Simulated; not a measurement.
**Hf₈SeO₁₅ (cell with a defect): density, localisation and related maps**

Input

```
crystal:
  lattice:
    - [4.2677985334, 0.0, 5.2715318497]
    - [-5.1609175396, 5.2121208449, 0.0053571393]
    - [-5.1609175396, -5.2121208449, 0.0053571393]
  atoms:
    - { symbol: Hf, position: [0.7083732276, 0.9448498408, 0.4877885583] }
    - { symbol: Hf, position: [0.7083732276, 0.4448498408, 0.9877885583] }
    - { symbol: Hf, position: [0.7916267724, 0.0122114417, 0.0551501592] }
    - { symbol: Hf, position: [0.7916267724, 0.5122114417, 0.5551501592] }
    - { symbol: Hf, position: [0.2916267724, 0.5551501592, 0.0122114417] }
    - { symbol: Hf, position: [0.2916267724, 0.0551501592, 0.5122114417] }
    - { symbol: Hf, position: [0.2083732276, 0.4877885583, 0.4448498408] }
    - { symbol: Hf, position: [0.2083732276, 0.9877885583, 0.9448498408] }
    - { symbol: Se, position: [0.9766481039, 0.1351254423, 0.3923389989] }
    - { symbol: O, position: [0.9766481039, 0.6351254423, 0.8923389989] }
    - { symbol: O, position: [0.5233518961, 0.6076610011, 0.3648745577] }
    - { symbol: O, position: [0.5233518961, 0.1076610011, 0.8648745577] }
    - { symbol: O, position: [0.0233518961, 0.3648745577, 0.1076610011] }
    - { symbol: O, position: [0.0233518961, 0.8648745577, 0.6076610011] }
    - { symbol: O, position: [0.4766481039, 0.8923389989, 0.1351254423] }
    - { symbol: O, position: [0.4766481039, 0.3923389989, 0.6351254423] }
    - { symbol: O, position: [0.3484185087, 0.804973257, 0.4763254661] }
    - { symbol: O, position: [0.3484185087, 0.304973257, 0.9763254661] }
    - { symbol: O, position: [0.1515814913, 0.5236745339, 0.695026743] }
    - { symbol: O, position: [0.1515814913, 0.0236745339, 0.195026743] }
    - { symbol: O, position: [0.6515814913, 0.695026743, 0.0236745339] }
    - { symbol: O, position: [0.6515814913, 0.195026743, 0.5236745339] }
    - { symbol: O, position: [0.8484185087, 0.9763254661, 0.804973257] }
    - { symbol: O, position: [0.8484185087, 0.4763254661, 0.304973257] }
  host:
    lattice:
      - [5.1609175396, 0.0, -0.0053571393]
      - [0.0, 5.2121208449, 0.0]
      - [-0.8931190063, 0.0, 5.2768889889]
    atoms:
      - { symbol: Hf, position: [0.2757348285, 0.4570612825, 0.7083732276] }
      - { symbol: Hf, position: [0.7242651715, 0.9570612825, 0.7916267724] }
      - { symbol: Hf, position: [0.7242651715, 0.5429387175, 0.2916267724] }
      - { symbol: Hf, position: [0.2757348285, 0.0429387175, 0.2083732276] }
      - { symbol: O, position: [0.4491836627, 0.7427864434, 0.9766481039] }
      - { symbol: O, position: [0.5508163373, 0.2427864434, 0.5233518961] }
      - { symbol: O, position: [0.5508163373, 0.2572135566, 0.0233518961] }
      - { symbol: O, position: [0.4491836627, 0.7572135566, 0.4766481039] }
      - { symbol: O, position: [0.0671197856, 0.3286477909, 0.3484185087] }
      - { symbol: O, position: [0.9328802144, 0.8286477909, 0.1515814913] }
      - { symbol: O, position: [0.9328802144, 0.6713522091, 0.6515814913] }
      - { symbol: O, position: [0.0671197856, 0.1713522091, 0.8484185087] }
basis:
  ecutwfc: 420
  xc_grid: 2
kpoints:
  mp_grid: { grid: [2, 2, 2], shift: [0.5, 0.5, 0.5] }
hamiltonian:
  xc: pbe
scf:
  occupations: { method: gaussian, width: 0.02 }
output:
  forces: true
  stress: false
  eigenvalues: true
  charged_corrections: { defect_position: [0.9766481, 0.13512544, 0.392339] }
  write_density: true
  write_potential: true
  elf: true
  volumetric_format: npy
relax:
  adjacent_minimum: "off"
  f_tol: 0.03
  max_steps: 40
```

Run with:

```sh
dft run input.yaml --threads 8 --pin off --max-ram 16384MiB --backend cpu --events-out ev --progress --plain --runs-dir out
```

The fields are those of the relaxed geometry.

Level of theory: DFT PBE, scalar-relativistic, plane waves, PAW.

The density is the valence pseudo-density of a PAW calculation; it isn't the true density close to the nuclei.

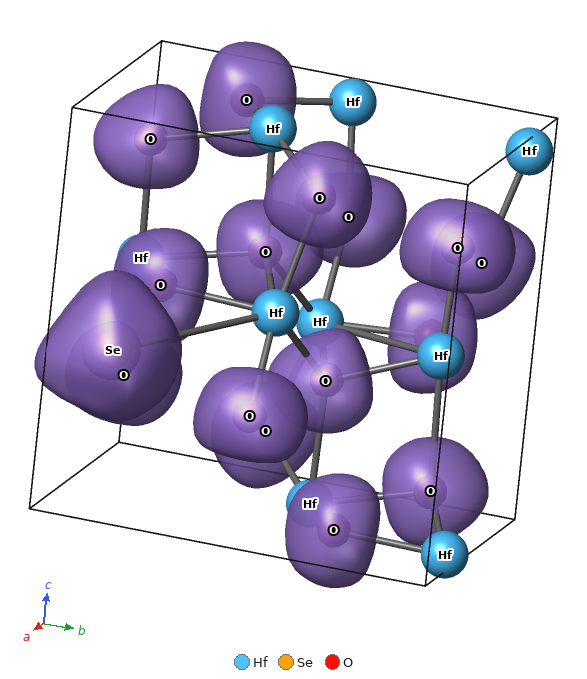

Figure 1. Isosurface of the electron localisation function at 0.6 (purple), seen slightly off an axis. Core shells and regions of very low density are left out. Sticks mark near contacts.

> Where are the electrons localised?

The surface consists of 15 regions wrapped around O (the valence shell of each) and one region wrapped around Se (its valence shell), counted in one cell of 24 atoms. Regions shared between cells count once.


Hf–O (1.95 Å): the ELF peaks at about 0.80 in the valence shell of O, 0.6 Å from its nucleus, and drops to about 0.20 between the two atoms: no shared electron pair shows on this line. Hf–Se (2.33 Å): the ELF is about 0.45 at the midpoint.

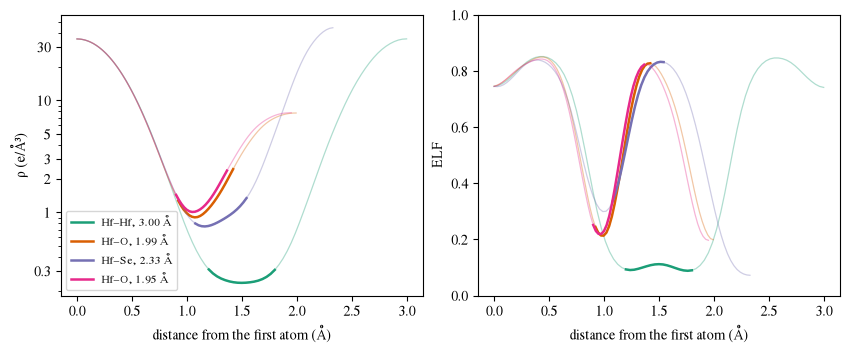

Figure 2. Valence electron density and ELF along straight lines between neighbouring atoms. Thin, pale parts lie inside the atomic spheres.

> What can be read from the curves?

Hf–Hf (3.00 Å): ρ is about 0.24 e/Å³ halfway; the ELF is about 0.10 at the midpoint; no localised pair shows between them.
Hf–O (1.99 Å): ρ is about 0.99 e/Å³ halfway; the ELF peaks at about 0.85 in the valence shell of O, 0.6 Å from its nucleus, and drops to about 0.20 between the two atoms; no localised pair shows between them.
Hf–Se (2.33 Å): the density is about 0.75 e/Å³ at the midpoint; the ELF is about 0.45 at the midpoint.
Hf–O (1.95 Å): the density is about 1.1 e/Å³ at the midpoint; the ELF peaks at about 0.80 in the valence shell of O, 0.6 Å from its nucleus, and drops to about 0.20 between the two atoms: no shared electron pair shows on this line.

> Metal or insulator at this level of theory?

It is gapped, with a Kohn–Sham gap of 3.3 eV on the k-point mesh (the band edges may lie off the mesh, which would make the gap smaller).

Cost: the PBE relaxation behind this (24 atoms in its input) needed 44 s (wall time) on 8 threads of Arm Neoverse V1, with a peak memory of 1.2 GiB. The machine was shared, and the program was a development build.
